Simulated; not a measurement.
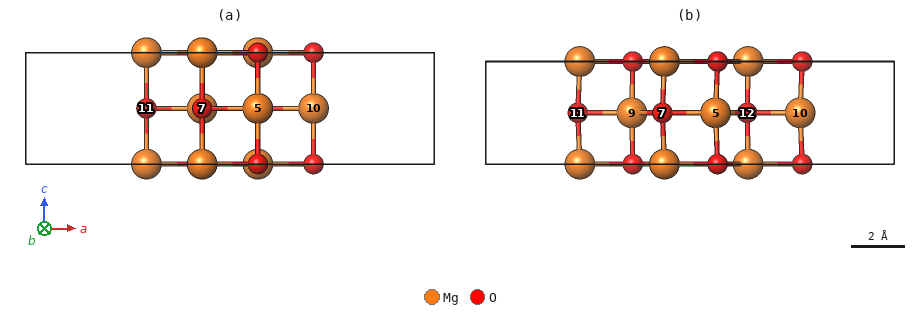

The structure of a wire of composition MgO before (left) and after (right) a relaxation, at one scale.

A ball-and-stick model of the cell of the calculation, with the vacuum cut short, seen along the b axis.

Case: wire along [0 0 1], 16 atoms a period.

Method: DFT PBE, scalar-relativistic, plane waves, PAW. Settings: plane-wave cutoff 420 eV; k-point mesh 1 × 1 × 8; occupations gaussian; smearing width 0.05 eV; no spin polarisation; cell relaxed at fixed a, b, alpha, beta, gamma; force threshold 0.02 eV/Å; at most 45 steps.

> What changed between the two?

The largest moves relative to the centre of the atoms, 1.16 Å, are those of Mg atoms. By element the largest moves are Mg 1.16 Å, O 1.12 Å. Along the periodic axis the drawn cell goes c 4.254 → 3.917 Å (−7.9 %). Some distances before and after: Mg–O 2.127 → 4.404 Å, Mg–Mg 3.008 → 2.766 Å, Mg–Mg 3.008 → 2.789 Å, Mg–O 2.127 → 1.961 Å. Near contacts open, among them: Mg–O (2.13 → 4.40 Å). Bond angles that change, for instance: Mg–O–Mg 180.0° → 108.3°, O–Mg–O 180.0° → 112.3°, O–Mg–O 90.0° → 127.8°. The energy falls by 4.489 eV per cell of the calculation in 11 accepted moves (13 points after the start). The largest force component goes from 1.5 to 0.0018 eV/Å. At 2 points the geometry stayed and the basis and grid were re-selected for the new cell (energy shift of 22.4 meV per cell of the calculation at most each time).

Cost: the PBE cell relaxation behind this (16 atoms in its input) took 45 s (wall time) on 4 threads of AMD EPYC 9R45 (Zen 5), with a peak memory of 1.9 GiB. The command was `dft run input.yaml --threads 4 --pin off --max-ram 11264MiB --backend cpu --events-out ev --progress --plain --runs-dir out`. The host was shared, so the time is rough. The program was a development build.
